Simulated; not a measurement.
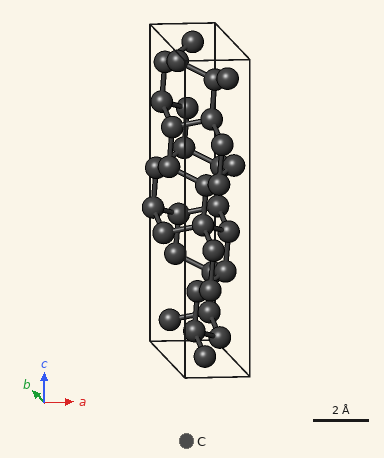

Crystal structure, ball-and-stick style, seen slightly off an axis. The outline marks the conventional unit cell. Some atoms of the next cells are drawn as well. Cell: a = 2.522 Å, b = 4.368 Å, c = 12.397 Å, α = 90.00°, β = 94.67°, γ = 90.00°.

What can be read from this drawing?

The element is carbon. Space group: C2 (No. 5). Lattice: base-centred monoclinic. The cell holds 24 atoms. With all contacts inside bonding distance counted, the coordination numbers are C 3 to 4 (mean 3.8). The contacts within bonding distance build C layers parallel to (001).

Provenance: an entry, possibly a prediction, of the Crystallography Open Database. The cell was then strained or its atoms displaced on purpose. It went into a calculation with the program.

At this level of theory the run's own cell isn't at rest (forces up to 5.2 eV/Å), so its distances can differ from those at equilibrium, the more so the softer the solid.

Time and hardware: the r2SCAN single point behind this (12 atoms in its input) took 18 s of wall time on 2 threads of Arm Neoverse V2, with a peak memory of 0.5 GiB. The host was shared, and the program was a development build.
